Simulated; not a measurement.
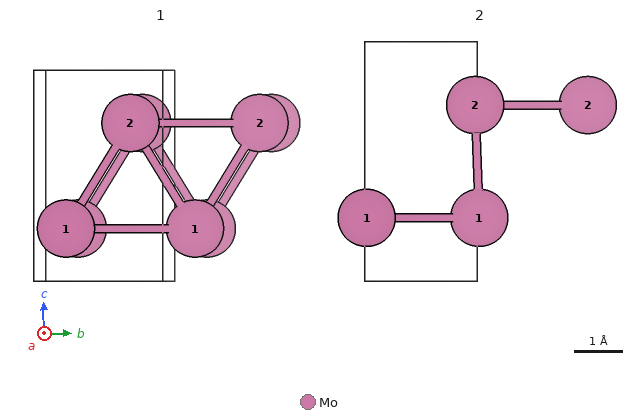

Two geometries of solid Mo (set up in P-1), drawn at one scale. One is the start of a relaxation, the other its converged end. The picture is a ball-and-stick view of the cell of the calculation, repeated 1 × 2 × 1 with one cell outlined, seen along the a axis.

Method: DFT r2SCAN, scalar-relativistic, plane waves, PAW. (plane-wave cutoff 500 eV; k-point mesh 12 × 12 × 8; occupations gaussian; smearing width 0.15 eV; no spin polarisation; cell and atoms relaxed; force threshold 0.01 eV/Å; at most 80 steps)

Which of the two is the end point?

Answer. Structure 1 is the relaxed one. Case: all atoms moved at random, sigma 0.05 Å for each component; relaxed back. The largest moves relative to the cell, 0.72 Å, are those of Mo1 and Mo2. Mo1 goes along +b. Cell: a 2.749 → 2.726 Å (−0.8 %), b 2.749 → 3.149 Å (+14.5 %), c 5.068 → 4.462 Å (−12.0 %), γ 120.0° → 125.3°. Volume −5.7 %. Among the contacts that change: Mo1–Mo2 3.753 → 2.731 Å, Mo1–Mo2 (another image) 3.543 → 2.730 Å, Mo1–Mo2 (another image) 3.828 → 3.151 Å, Mo1–Mo1 2.749 → 3.149 Å. New near contacts form, among them: Mo1–Mo2 (3.54 → 2.73 Å), Mo1–Mo2 (3.75 → 2.73 Å). Within 0.06 Å the space group is C2/m at the start and Im-3m at the end; at a tighter tolerance it can be lower. Over 8 accepted moves (9 points after the start) the energy falls by 1.968 eV per cell of the calculation. The largest force component goes from 1.4 to 0.00063 eV/Å. Pressure: 1.99 GPa at the start and 0.04 GPa at the end. The SCF was repeated once at an unchanged geometry on a basis and grid sized afresh for the cell, which shifted the energy by 0.3 meV per cell of the calculation at most. Cost: 3.5 min on 2 threads of Arm Neoverse V2 (shared host), peak memory 0.73 GiB.
